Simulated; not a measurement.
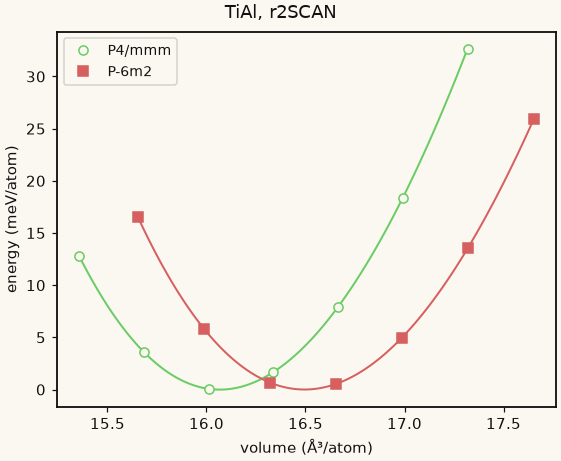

Energy against volume, with one curve for each structure, for TiAl. Each energy curve has its own zero, so the curves don't rank the structures.

Settings that differ: P4/mmm: k mesh 9×9×7; P-6m2: k mesh 11×11×6.

The fitted equilibrium volumes, smallest first, are P4/mmm 16.067, P-6m2 16.495 Å³/atom. The fitted bulk moduli, smallest first, are P-6m2 113.7, P4/mmm 121.4 GPa.

Calculation: plane-wave DFT, no spin polarisation; energies at scaled volumes of the given cell, shape and fractions fixed, counted from the fit's minimum, third-order Birch-Murnaghan fit. Level: r2SCAN.

| setting | value |
| --- | --- |
| occupations | Fermi–Dirac |
| smearing width | 0.05 eV |
| potentials | built-in PAW |
| wave cutoff | 500 eV |
| density cutoff | 2000 eV |

Caveats: the atomic fractions, and in a volume scan the shape, are frozen while scaling, which makes layered, chain and framework solids too stiff.

Run times: of two timed runs behind this (r2SCAN equation of state; inputs of 2 atoms), the shorter took 18 s of wall time and the longer 20 s, on 2 threads of Arm Neoverse V1 or Arm Neoverse V2. The hosts were shared with other jobs. The program was a development build.
